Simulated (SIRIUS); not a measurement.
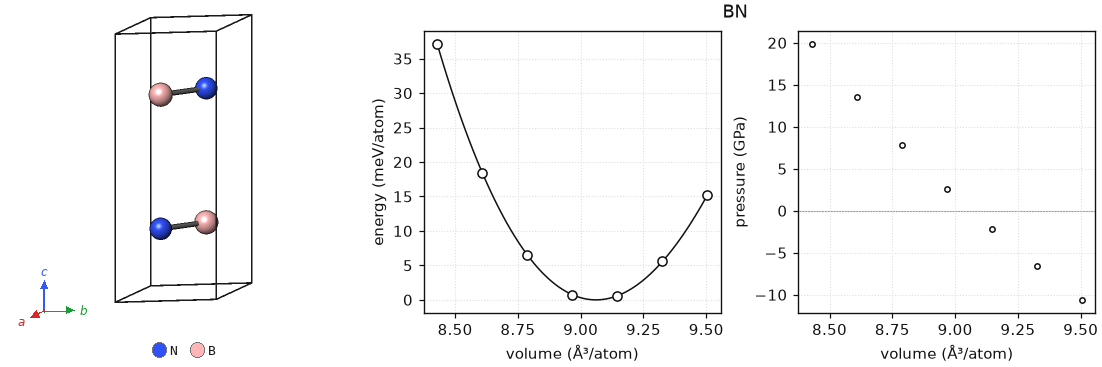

The figure shows the energy and pressure against volume for BN, space group P6_3/mmc (No. 194). The conventional cell is drawn beside the plot.

Cell as given: a = 2.498 Å, b = 2.498 Å, c = 6.636 Å, α = 90.00°, β = 90.00°, γ = 120.00°; 4 atoms.

Method: plane-wave DFT, no spin polarisation; energies at scaled volumes of the given cell, shape and fractions fixed, counted from the fit's minimum, third-order Birch-Murnaghan fit (SIRIUS 7.10.0). Level: PBEsol.

| setting | value |
| --- | --- |
| k mesh | 12×12×4 |
| occupations | Fermi–Dirac |
| smearing width | 0.05 eV |
| potentials | dojo sr pbesol 0.4.1 standard |
| wave cutoff | 1152 eV |
| density cutoff | 4606 eV |

### Give the fitted equation-of-state parameters.

A third-order Birch–Murnaghan fit gives V0 = 9.06 Å³/atom, B0 = 242 GPa and B′ = 3.6.

### Read off the course of the pressure.

It falls from 19.87 GPa at volume 8.4286 Å³/atom to −10.61 GPa at 9.5046 Å³/atom, and changes sign near 9.06 Å³/atom.

Limits of the calculation: the atomic fractions, and in a volume scan the shape, are frozen while scaling, which makes layered, chain and framework solids too stiff.

Time and hardware: the PBEsol equation of state behind this (4 atoms in its input) took 5.7 min of wall time on one thread of Arm Neoverse V2. The host was shared with other jobs, which can slow a run.
